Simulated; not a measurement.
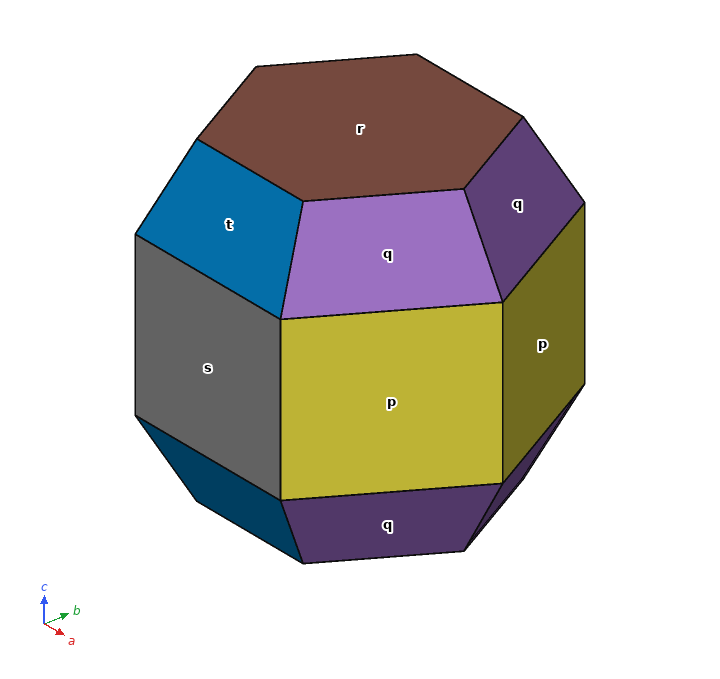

The shape was computed with the Donnay–Harker form of the Bravais–Friedel law: planes with larger spacing d grow more slowly and so show as larger faces; centring, glide planes and screw axes halve or divide d. Faces of one form share a colour. Cell of Rb: space group Cmcm (No. 63), a = 5.076 Å, b = 8.889 Å, c = 8.448 Å, α = 90.00°, β = 90.00°, γ = 90.00°. The structure is a calculation's input; it may be strained or unrelaxed. Forms under 0.4 % of the area are left out.

**Which form is which colour?**

yellow (p): {110} (d = 4.41 Å, 27 % of the area); purple (q): {111} (d = 3.91 Å, 26 % of the area); brown (r): {002} (d = 4.22 Å, 20 % of the area); grey (s): {020} (d = 4.44 Å, 14 % of the area); blue (t): {021} (d = 3.93 Å, 13 % of the area).

Time and hardware: the PBE+D3(BJ) single point behind this (16 atoms in its input) took 13 s (wall time) on 4 threads (processor not recorded). The program was a development build.
